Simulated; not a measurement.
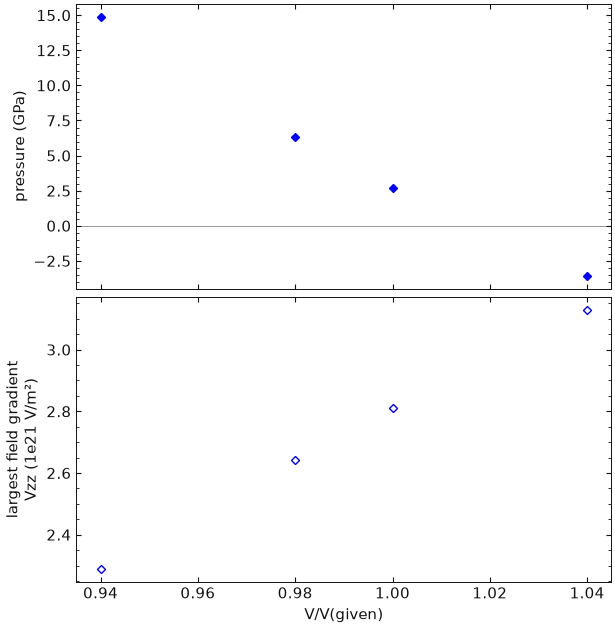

Plotted: pressure and largest field gradient Vzz against V/V(given) for BaTiO₃, space group P4mm (No. 99).

Cell as given: a = 4.000 Å, b = 4.000 Å, c = 4.018 Å, α = 90.00°, β = 90.00°, γ = 90.00°; 5 atoms.

How it was computed, with an electronic-structure code: periodic Kohn-Sham DFT of a crystal at fixed atoms, scaled to the stated factor times the given cell; pressure positive in compression. Level: PBE.

| setting | value |
| --- | --- |
| method | frozen-core PAW |
| relativity | scalar |
| k mesh | 7×7×7 |
| occupations | Fermi–Dirac |
| smearing width | 0.08 eV |
| wave cutoff | 420 eV |
| PAW set | soft_2 |

V(given) is 12.86 Å³/atom.

The point at V/V(given) 1.01 is left out of the plot. What does the calculation give there?

```
V/V(given)  pressure (GPa)  largest field gradient Vzz (1e21 V/m²)
      1.01             1.0                                   2.892
```

Limits of the calculation: field gradient without spin-orbit coupling on heavy atoms; no spin-orbit coupling on heavy atoms; shape and atomic fractions are frozen while scaling, which makes layered, chain and framework solids too stiff.

Time and hardware: 5 timed runs behind this (inputs of 5 atoms) needed 5.3 to 29 s of wall time each (median 5.7 s), on 2 threads of Arm Neoverse V1 or Arm Neoverse V2. Launch command: `dft run input.yaml --threads 2 --pin off --max-ram 6144MiB --backend cpu --events-out ev --progress --plain --runs-dir out`. The hosts were shared, and the program was a development build.
